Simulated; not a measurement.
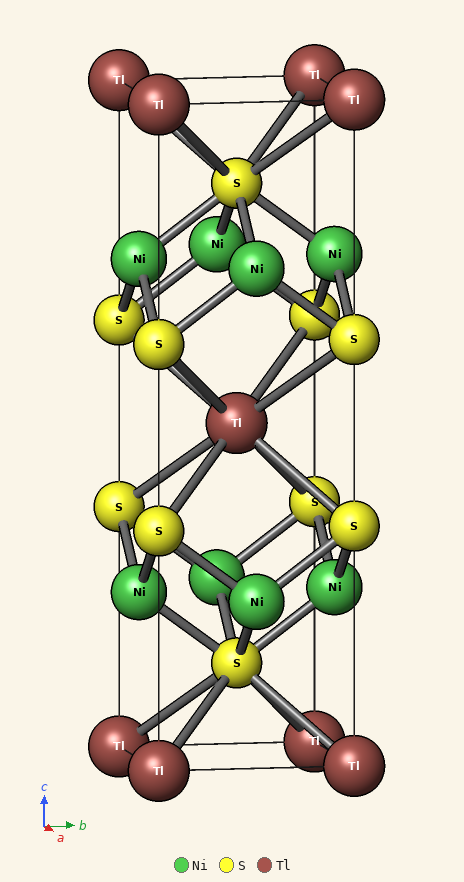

View slightly off an axis, drawn as a ball-and-stick model. The lines enclose the conventional unit cell; boundary atoms appear with their images.

Lattice: a = 3.82 Å, b = 3.82 Å, c = 12.88 Å, α = 90.00°, β = 90.00°, γ = 90.00°.

> What is the formula unit?

TlNi2S2. The cell holds 2 Tl, 4 Ni, 4 S, counting shared atoms by their share.

> What is the coordination of Tl?

Each Tl has eight S in a cubic arrangement at about 3.3 Å. Some metal-metal contacts may not be counted.

> What extended units do the bonds make?

The bonds build a three-dimensional framework.

The model is a structure as deposited in the Crystallography Open Database, scaled to 102.6 % of the listed volume; its atoms and cell weren't optimised. A calculation with the program used it as input.

At this level of theory the cell isn't at rest (forces up to 0.7 eV/Å), so its distances can differ from those at equilibrium, the more so the softer the solid.

Timing: the run behind this (5 atoms in its input) took 6.8 min of wall time on one thread (processor not recorded). The program was a development build.
